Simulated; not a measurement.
**Single-point calculation, with input and output: TaN**

- system: TaN (Cm, 2 atoms in the cell)
- method: DFT r2SCAN, scalar-relativistic, plane waves, PAW, no spin polarisation

The structure derives from an entry of the Crystallography Open Database. It belongs to a series of runs on one base structure; here: all Ta atoms moved +0.075 Å, as atom 1 towards its neighbour atom 2 (N) at 2.226 A. Figures and captions count atoms from 1; the log counts them from 0 in places.

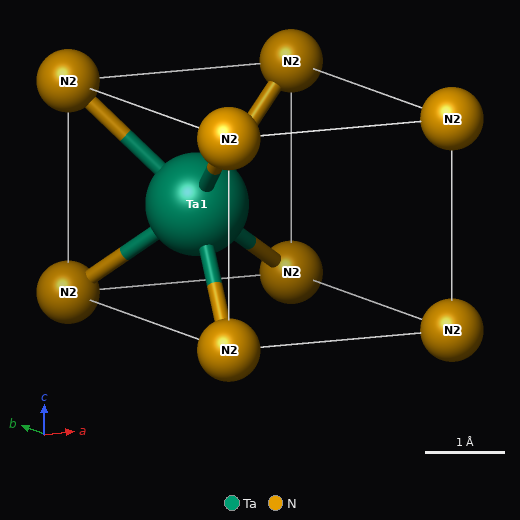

Figure 1. The structure as given in the input (ball-and-stick view of the cell of the calculation, seen at an oblique angle; atoms are numbered from 1 in the order of the input). Near neighbours in the crystal (not all of them lie inside the picture): Ta has 6 N at 2.15 to 2.28 Å and 8 Ta at 2.88 to 2.94 Å; N has 6 Ta at 2.15 to 2.28 Å.

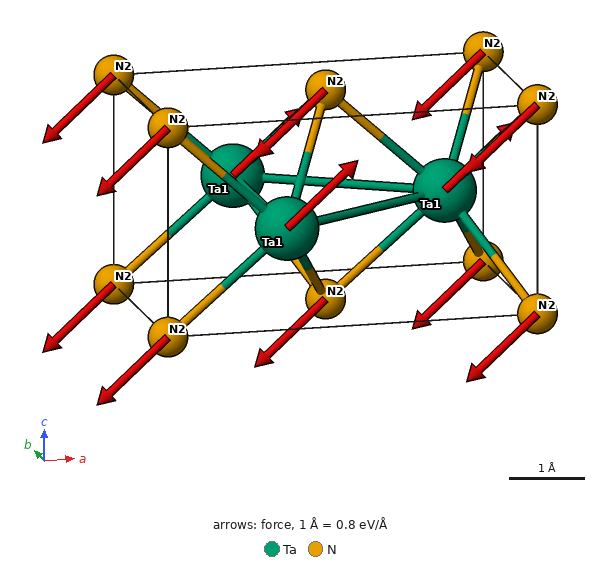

Figure 2. Forces on the atoms as red arrows (ball-and-stick view of the cell 2 times as large as that of the calculation, set on its symmetry axes, seen slightly off an axis; atoms are numbered from 1 in the order of the input). The largest act on Ta1 (1.06 eV/Å); N2 (1.06 eV/Å). The geometry is not a stationary point of this energy.

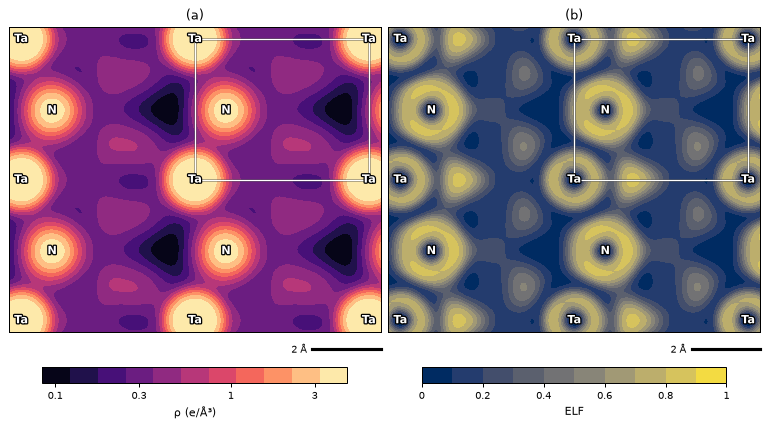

Figure 3. (a) valence charge density (pseudo); (b) electron localisation function on the (011) plane of the conventional cell. The section cuts through Ta and N sites. Ta–N (2.22 Å): ρ at the midpoint is about 0.55 e/Å³; the ELF is about 0.20 at the midpoint (no shared pair; the contact is polar). Ta–N (2.28 Å): ρ is about 0.48 e/Å³ halfway; the ELF is about 0.15 at the midpoint (no shared pair; the contact is polar). Away from the nuclei the density in this plane falls to 0.08 e/Å³ at its lowest. The strong features right at Ta lie inside the PAW spheres (semicore, d or f shells) and say nothing about bonding. Core electrons are frozen (PAW), so the fields are smoothed inside the atomic spheres.

These pictures come from the run below.

Input
```yaml
crystal:
  lattice:
    - [2.9379988584, 0.0, 0.0]
    - [-1.4689994292, 2.5443816477, 0.0]
    - [0.0, 0.0, 2.883]
  atoms:
    - { symbol: Ta, position: [0.3221025679, 0.6442051359, 0.4831538519] }
    - { symbol: "N", position: [0.0, 0.0, 0.0] }
basis:
  ecutwfc: 500
kpoints:
  mp_grid: { grid: [18, 18, 16] }
hamiltonian:
  xc: r2scan
scf:
  occupations: { method: gaussian, width: 0.15 }
output:
  forces: true
  stress: true
  eigenvalues: true
  write_density: true
  write_potential: true
  elf: true
  volumetric_format: npy
```

Launched with:
```bash
dft run input.yaml --threads 1 --pin off --max-ram 2560MiB --backend cpu --events-out ev --progress --plain --runs-dir out
```

Output
```
Engine: dft, aarch64-unknown-linux-gnu
Pseudopotentials: kind: paw
Pseudopotential: Ta, paw, valence charge 13, recommended cutoff 500 eV (meta_gga), Ta.paw
Pseudopotential: N, paw, valence charge 5, recommended cutoff 500 eV (meta_gga), N.paw
Functional definition: r2SCAN
  parameter k0 = 0.174
  parameter k1 = 0.065
  parameter a1 = 4.9479
  exchange = r2scan_x(k0 = k0, k1 = k1, a1 = a1)
  correlation = r2scan_c
Crystal: 2 atoms, lattice volume = 21.552 Å³
Basis set: ecut = 500 eV, 551 PW (Γ), exchange–correlation on 96×96×96 points (64 copies of the dense FFT grid, shifted against one another)
Bands: 13, of which v1, the nominal top of the filled ones, is band 9 counted from 1 (8 counted from 0)
Symmetry: 2 space group operations
Space group: Cm (ITA 8), of the structure as read, at distance tolerance 2.8e-5 Å
k-points: 1379 of 5184 (time reversal used)
Non-local potential: Ta, projectors of the file, l = 0: 3, l = 1: 2, l = 2: 2, l = 3: 1
Non-local potential: N, projectors of the file, l = 0: 2, l = 1: 2, l = 2: 1
PAW form: soft (Blöchl's): semilocal exchange-correlation on the pseudo side does not see the compensation charge
PAW frozen core: Ta, regenerated for the run's functional (the file was generated under x = pbe(κ = 0.804, μ = 0.2195149727645171), c = pbe(β = 0.06672455060314922))
PAW frozen core: N, regenerated for the run's functional (the file was generated under x = pbe(κ = 0.804, μ = 0.2195149727645171), c = pbe(β = 0.06672455060314922))
PAW one-centre angular grid: Ta, 590 points (default); XC on 160 Gauss nodes
PAW one-centre angular grid: N, 302 points (default); XC on 160 Gauss nodes
Initial density: superposition of atomic densities (neutral atoms: chi_scale 0, normalization atom), corrected by the library's trained network
Initial wavefunctions: pseudopotential atomic-orbital guess
Functional: x = r2scan, c = r2scan; τ floored in thin density (d = 2e-4 eV/Å³)
SCF iter   1: F=—  HF=-10331.662276 eV  |F-HF|=—  |Δ(HF+E_count)|=         —  Δρ=1.11e-2  dr2=9.35e-3  dr2_τ=1.22e-1  ethr=1.77e-3  ⟨swp⟩=5.6  Hψ=94491  notcnv=0
preconditioner: auto → none  [metal: Δε(μ)=0.023 eV  Ē_g=11.687 eV  σ=0.150 eV  W_gap=0.09  n_scr=8 (ndim 8)  ℏωp=25.3 eV  f_vac=0.000  D(μ)=0.05/eV (n_scr^D=0)  sad-step TF]
SCF iter   2: F=—  HF=-10331.761344 eV  |F-HF|=—  |Δ(HF+E_count)|=   9.91e-2  Δρ=8.61e-3  dr2=8.67e-3  dr2_τ=6.19e-4  ethr=5.19e-5  ⟨swp⟩=2.0  Hψ=42736  notcnv=0
SCF iter   3: F=—  HF=-10331.765311 eV  |F-HF|=—  |Δ(HF+E_count)|=   3.97e-3  Δρ=4.64e-3  dr2=3.53e-3  dr2_τ=5.17e-4  ethr=4.82e-5  ⟨swp⟩=2.0  Hψ=24772  notcnv=0
SCF iter   4: F=—  HF=-10331.765131 eV  |F-HF|=—  |Δ(HF+E_count)|=   1.80e-4  Δρ=2.69e-3  dr2=1.57e-3  dr2_τ=1.03e-4  ethr=1.96e-5  ⟨swp⟩=1.9  Hψ=22779  notcnv=0
SCF iter   5: F=—  HF=-10331.764910 eV  |F-HF|=—  |Δ(HF+E_count)|=   2.21e-4  Δρ=5.53e-4  dr2=6.35e-5  dr2_τ=4.45e-6  ethr=8.71e-6  ⟨swp⟩=2.2  Hψ=22385  notcnv=0
SCF iter   6: F=—  HF=-10331.764906 eV  |F-HF|=—  |Δ(HF+E_count)|=   4.15e-6  Δρ=4.73e-5  dr2=5.14e-7  dr2_τ=6.34e-8  ethr=3.53e-7  ⟨swp⟩=2.0  Hψ=24334  notcnv=0
SCF iter   7: F=-10331.764906 eV  HF=-10331.764906 eV  |F-HF|=2.58e-10  |Δ(HF+E_count)|=   4.47e-8  Δρ=1.29e-5  dr2=2.48e-8  dr2_τ=3.10e-9  ethr=5.56e-10  ⟨swp⟩=10.3  Hψ=134380  notcnv=0
SCF 1 converged in 7 iterations: F = -10331.764906 eV  dr2 = 2.48e-8
  greatest PAW one-centre occupation: 0.998 electrons in one spin orbital (limit 2), on the Ta atom at site 0 (counted from 0), in its partial waves of l = 0
SCF converged after 7 iterations
Free energy (F): -10331.764906 eV
Harris-Foulkes:  -10331.764906 eV  (|F-HF|=2.58e-10)
Internal energy: -10331.764387 eV  (E = F + TS)
E sigma→0 (E₀):  -10331.764646 eV
Entropy (-TS):   -0.000519 eV (-0.260 meV/atom)
Fermi energy:    20.196994 eV
--- Per-component energies (eV) ---
  E_band       = -68.270507
  E_kinetic    = 501.500343
  E_local      = -605.013491  (includes V_loc(G=0)·N_el)
  E_nonlocal   = 59.494347
  E_hartree    = 204.566088
  E_xc         = -265.860565
  E_vxc        = -308.580103  (∫ρ·V_xc dr)
  E_paw        = -8552.198404  (= ΣΔE_a)
  E_vpaw       = -140.636750  (= ΣTr[D̂ρ^β])
  E_aug_tail   = 0.000090  (compensation charges beyond the density's cutoff)
  E_vtau       = 15.832082  (kinetic-family band-sum trace: ∫τ·v_τ [+ j·A + Jᵃ·Aᵃ] dr)
  E_ewald      = -1673.466950
  E_core_change = -0.785845  (= ΣΔE_core)
  E_smearing   = -0.000519  (= −TS)
  E_closure    = 0.000000  (closes the sum)
  Σ components = -10331.764906   (vs F -10331.764906, Δ=0.00e0)
--- Forces (eV/Å), atoms counted from 1 ---
  atom   1  Ta     0.00000000     0.79067741     0.70883144
  atom   2  N      0.00000000    -0.79067031    -0.70881331
  max |Σ_I F_I| component: 1.81e-5 eV/Å
--- Stress (GPa, compression-positive) ---
       -0.551563       0.000000       0.000000
        0.000000       1.121883       1.070036
        0.000000       1.070039       1.648252
  P = ⅓ Tr σ = 0.7395 GPa (7.395 kbar)
--- Band table (eV; the first three rows and the last of 1379) ---
  k-point 0: bands = ["-50.1927", "-15.8637", "-15.6057", "-15.6036", "1.4275", "15.3105", "15.3418", "15.8000", "17.1676", "22.5495", "23.7457", "24.1494", "24.4697"]
  k-point 1: bands = ["-50.1906", "-15.9028", "-15.6028", "-15.6004", "1.5089", "15.2521", "15.3504", "15.5836", "17.4451", "22.6087", "23.2810", "23.5865", "24.9234"]
  k-point 2: bands = ["-50.1848", "-16.0129", "-15.5944", "-15.5911", "1.7444", "14.6427", "15.4666", "15.5436", "18.0526", "22.2045", "22.7864", "23.2842", "25.2273"]
  k-point 1378: bands = ["-50.1085", "-16.4778", "-16.0508", "-15.7505", "3.6476", "12.2835", "14.7604", "15.1020", "18.9070", "21.5000", "22.5191", "24.9025", "27.2217"]
```

Results in brief

| quantity | value |
| --- | --- |
| outcome | converged |
| space group (tolerance 0.01 Å) | Cm (8) |
| electrons treated | 18 |
| free energy | −10331.7649 eV |
| Fermi energy | 20.197 eV |
| gap on the k-point mesh | none (metallic) |
| pressure | 0.74 GPa |
| largest force (length of the vector) | 1.062 eV/Å |
| hardware | 1 thread of Arm Neoverse V1, 24 GiB of memory available, shared host |
| wall time | 2 min |
| peak memory | 0.86 GiB |

Remarks

Spin–orbit coupling is left out, which matters for Ta.
